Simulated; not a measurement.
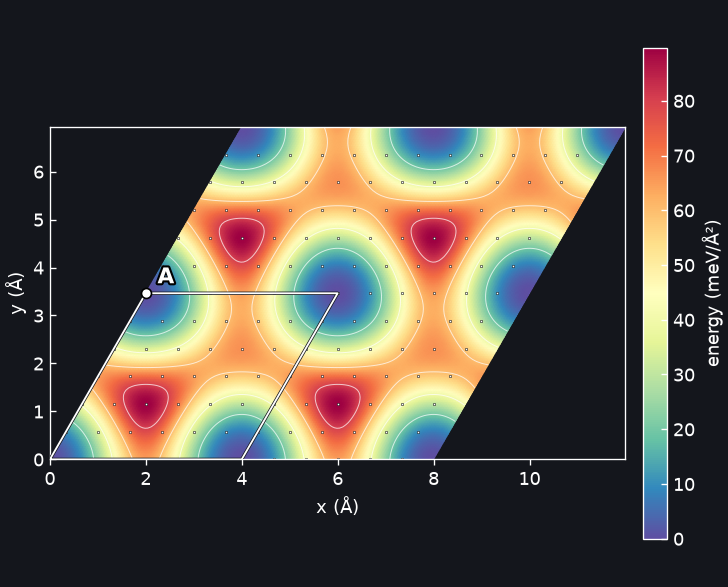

InGaP₂ (R3m, No. 160; 12 atoms in the cell). Gamma surface: rigid slide across a plane, one fault a cell; the plane is (0 0 −1) of the conventional cell, and the faces at the cut hold In and P. Places are given modulo a cell vector. The map is drawn in real space over the plane of the slide. Nothing is relaxed (rigid halves, spacing across the cut fixed). The grid has 6 × 6 points; 10 points were computed and 26 follow by symmetry. Energies are in meV/Å², from the lowest grid point. The calculation used DFT PBEsol, scalar-relativistic, plane waves, PAW. Settings: cutoff 420 eV, k-mesh 8×8×2 in the order of the run's cell vectors, gaussian smearing 0.05 eV, no spin polarisation.

The picture shows a smooth colour map with a few white contour lines, dots at the grid points, the outline of one cell of the 2 × 2 shown, the point A. Between grid points the surface is interpolated.

> What is the easiest way out of the well at A, and how high is the barrier?

The easiest path leads from the well at (0/6, 0/6) of the cell vectors to its copy one period on. Its highest point lies about 63 meV/Å² above the bottom of the first well on the interpolated surface, at about (0.55, 0.90) of the cell vectors. The start is the relaxed structure and all else is held, so a fully relaxed path at this level can only be lower.

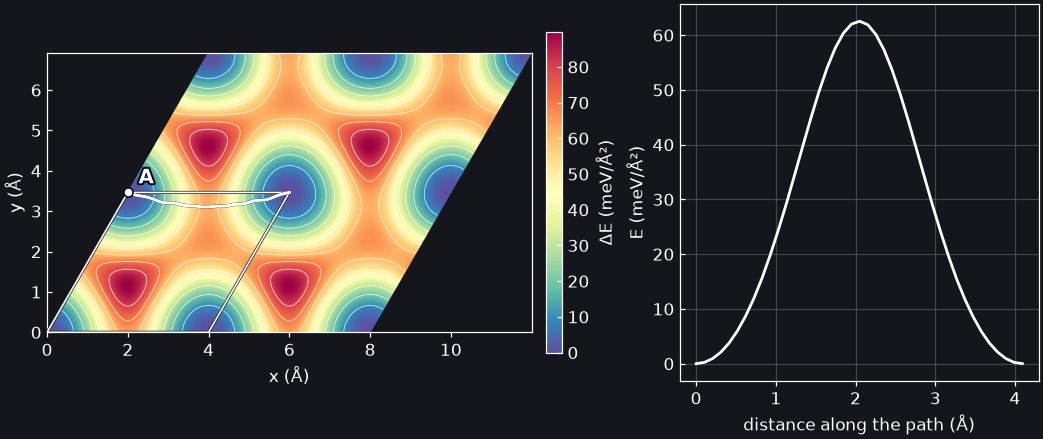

Drawn: a smooth colour map with a few white contour lines, a line along the lowest path, the outline of one cell of the 2 × 2 shown, the energy along the path at the right. Between grid points the surface is interpolated.

PAW datasets: the set soft_1.

Run time: the run behind this (12 atoms in its input) needed 17 min of wall time on 2 threads of Arm Neoverse N1. Launch command: `dft run input.yaml --threads 2 --pin off --max-ram 4096MiB --backend cpu --events-out ev --progress --plain --runs-dir out`. The host was shared with other jobs. The program was a development build.
